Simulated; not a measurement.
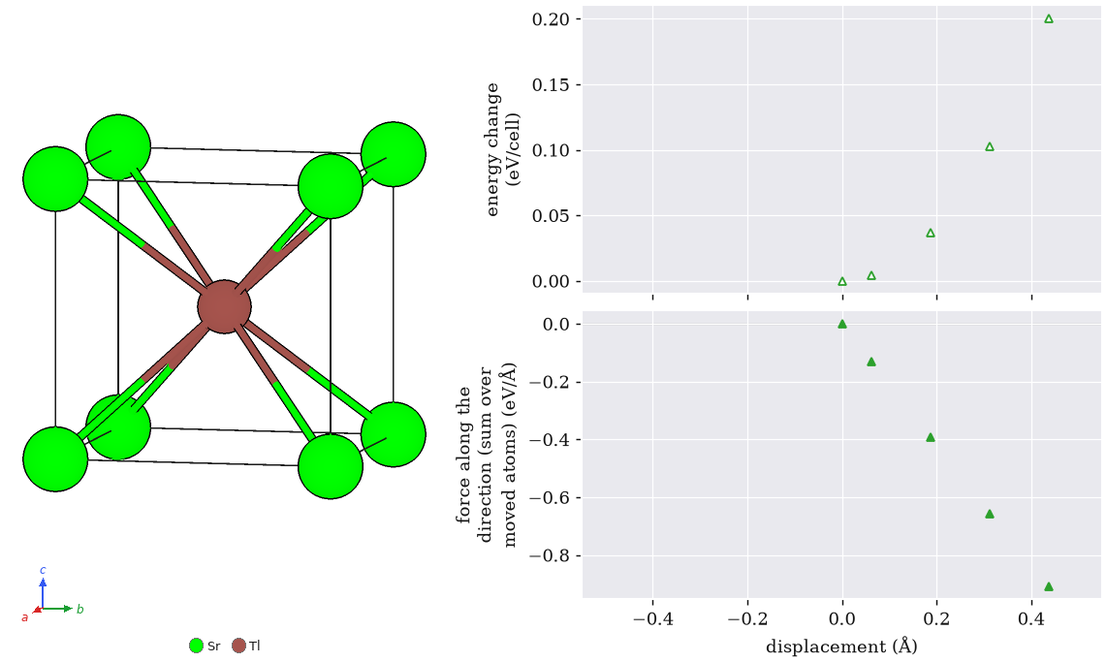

Plotted: energy change and force along the direction (sum over moved atoms) against displacement for SrTl, space group Pm-3m (No. 221). The cell is drawn beside the plot.

The given structure:
```xyz
2
Lattice="4.0320 0.0000 0.0000 0.0000 4.0320 0.0000 0.0000 0.0000 4.0320" Properties=species:S:1:pos:R:3 pbc="T T T"
Sr    0.0000    0.0000    0.0000
Tl    2.0160    2.0160    2.0160
```

Computed with an electronic-structure code: all atoms of one element of a crystal moved along a line, all else fixed, by plane-wave density functional theory with PAW datasets, free energies less that of the undisturbed cell; scalar-relativistic. Level: r2SCAN, no spin polarisation.

| setting | value |
| --- | --- |
| wave cutoff | 500 eV |
| k mesh | 12×12×12 |
| occupations | Gaussian |
| smearing width | 0.15 eV |
| k shift | (0, 0, 0) (mesh steps) |
| start | as given |
| moved element | Sr |
| direction | (−1, 0, 0) (Cartesian unit vector) |

The points at displacement −0.375, −0.125, 0.25 and 0.5 follow from computed ones by symmetry.

The points at displacement −0.5000 Å, −0.3750 Å, −0.2500 Å, −0.1250 Å, 0.1250 Å, 0.2500 Å, 0.3750 Å and 0.5000 Å are left out of the plot. What values does the calculation give there?

```csv
displacement (Å),energy change (eV/cell),force along the direction (sum over moved atoms) (eV/Å)
-0.5000,0.2609,1.03
-0.3750,0.1475,0.78
-0.2500,0.0656,0.53
-0.1250,0.0164,0.26
0.1250,0.0164,-0.26
0.2500,0.0656,-0.53
0.3750,0.1475,-0.78
0.5000,0.2609,-1.03
```

Note: reference crystal is not relaxed.

Timing: 9 of the runs behind this (r2SCAN single point; inputs of 2 atoms) took 16 to 48 s of wall time each (median 46 s), on one thread of Arm Neoverse V1. Launch command: `dft run input.yaml --threads 1 --pin off --max-ram 2560MiB --backend cpu --events-out ev --progress --plain --runs-dir out`. The hosts were shared, so the times are rough. The program was a development build.
